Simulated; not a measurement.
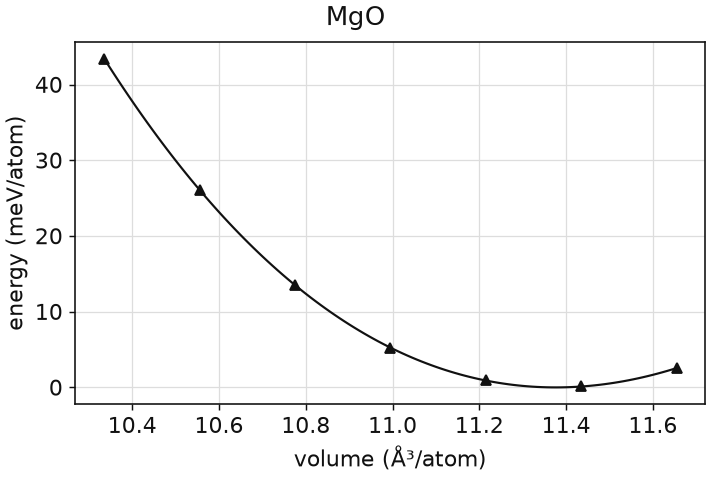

The figure shows the energy against volume for MgO, space group P6_3/mmc (No. 194).

Structure:
```cif
data_structure
_symmetry_space_group_name_H-M 'P 1'
_symmetry_Int_Tables_number 1
_cell_length_a 3.4864
_cell_length_b 3.4864
_cell_length_c 4.1780
_cell_angle_alpha 90.000
_cell_angle_beta 90.000
_cell_angle_gamma 120.000
_cell_volume 43.98
loop_
_atom_site_label
_atom_site_type_symbol
_atom_site_fract_x
_atom_site_fract_y
_atom_site_fract_z
_atom_site_occupancy
Mg1 Mg 0.33333 0.66667 0.25000 1
Mg2 Mg 0.66667 0.33333 0.75000 1
O1 O 0.33333 0.66667 0.75000 1
O2 O 0.66667 0.33333 0.25000 1
```

How it was computed, with an electronic-structure code: plane-wave DFT, no spin polarisation; energies at scaled volumes of the given cell, shape and fractions fixed, counted from the fit's minimum, third-order Birch-Murnaghan fit. Level: PBE.

```
       setting        value
        k mesh        9×9×7
   occupations  Fermi–Dirac
smearing width      0.05 eV
    potentials   built-in PAW
   wave cutoff       420 eV
density cutoff      1680 eV
```

From this curve and the settings, what does the calculation give for the pressure at the same points?

The pressure falls from 14.50 GPa at volume 10.34 Å³/atom to −2.86 GPa at 11.65 Å³/atom, and changes sign near 11.38 Å³/atom.

```
volume (Å³/atom)  pressure (GPa)
           10.34           14.50
           10.56           10.84
           10.78            7.54
           10.99            4.54
           11.21            1.83
           11.43           -0.63
           11.65           -2.86
```

Caveats: the atomic fractions, and in a volume scan the shape, are frozen while scaling, which makes layered, chain and framework solids too stiff.

Timing: the PBE equation of state behind this (4 atoms in its input) needed 13 s on 2 threads of Intel Xeon at 2.7 GHz. The host was shared, and the program was a development build.
